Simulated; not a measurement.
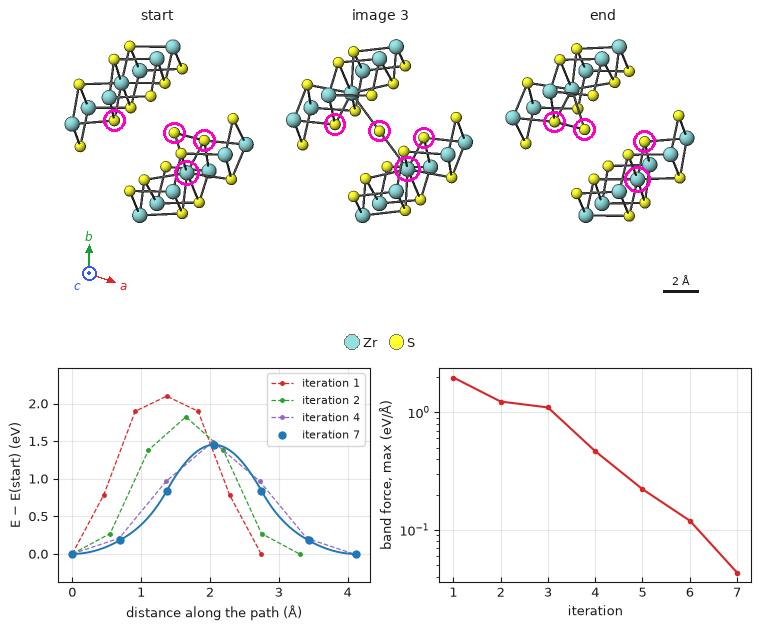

NEB run on a defect cell of composition Zr$_{8}$S$_{17}$ (25 atoms in the cell). Images are numbered from 0 (start) to 6 (end). The plot follows the band through its iterations. A ball-and-stick model of the atoms within 5.4 Å of the middle of the path, seen along the c axis. The atoms that move most are ringed. Bonds to atoms that aren't drawn are left out.

The calculation used an electronic-structure code, DFT PBE, scalar-relativistic, plane waves, PAW. Settings: plane-wave cutoff 420 eV; k-point mesh 2 × 2 × 2; Gaussian smearing 0.02 eV; 5 movable images; climbing image.

> How did the profile develop, and is the result final?

The run is converged, with reservations. The band converged in 7 iterations. The largest component of the band force went from 2 to 0.043 eV/Å. The climbing image converged on the top of the path. Its curvatures weren't checked. The first iteration put the highest image at 2.10 eV. The barrier is about 1.45 eV in both directions, with image 3 at the top; the ends have the same energy.

The run took 8.6 min on 4 threads of Arm Neoverse V2 (shared host), peak memory 2.6 GiB.
